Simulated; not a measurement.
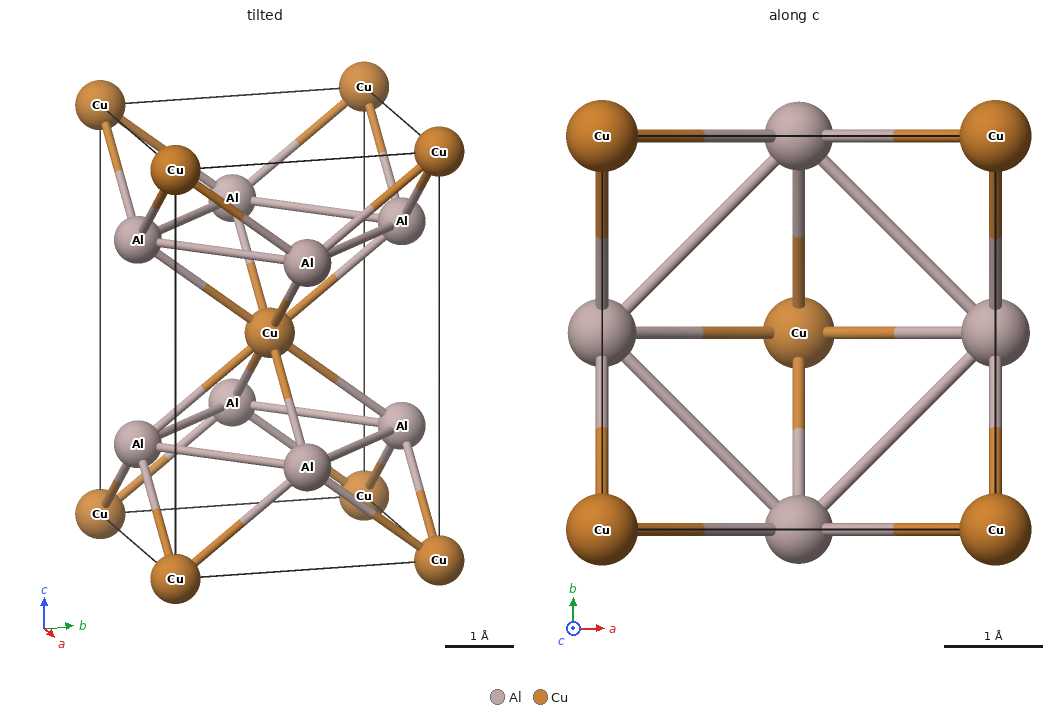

Ball-and-stick representation of a periodic structure, projected slightly off an axis and along the c axis. Atoms at the boundary of the conventional unit cell (the box) are drawn once for each face, edge or corner they touch.

Al₂Cu, space group I4/mmm (No. 139), a = 4.05 Å, b = 4.05 Å, c = 6.24 Å, α = 90.00°, β = 90.00°, γ = 90.00°.

Calculation details: unnamed code, DFT r2SCAN, scalar-relativistic, plane waves, PAW; wavefunction cutoff 500 eV, k-points about 0.14 Å⁻¹ apart, Gaussian smearing of 0.15 eV, no spin polarisation.

### How large a gap does the method give, if there is one?

No gap: in this calculation bands cross the Fermi level.

### Which way would the volume go on relaxing?

The computed pressure is -7.1 GPa (stretched: it would shrink). The stress isn't hydrostatic: its largest component is 11.5 GPa in size.

It goes back to a structure listed in the Materials Project. The cell was then strained or its atoms displaced on purpose. It was the input of a calculation with the program.

At this level of theory the run's own cell isn't at rest (stretched, at -7 GPa), so its distances can differ from those at equilibrium, the more so the softer the solid.

The r2SCAN single point behind this (3 atoms in its input) took 28 s on one thread of Intel Xeon at 2.7 GHz, with a peak memory of 0.75 GiB. Command: `dft run input.yaml --threads 1 --pin off --max-ram 2560MiB --backend cpu --events-out ev --progress --plain --runs-dir out`. The host was shared, so the time is rough. The program was a development build.
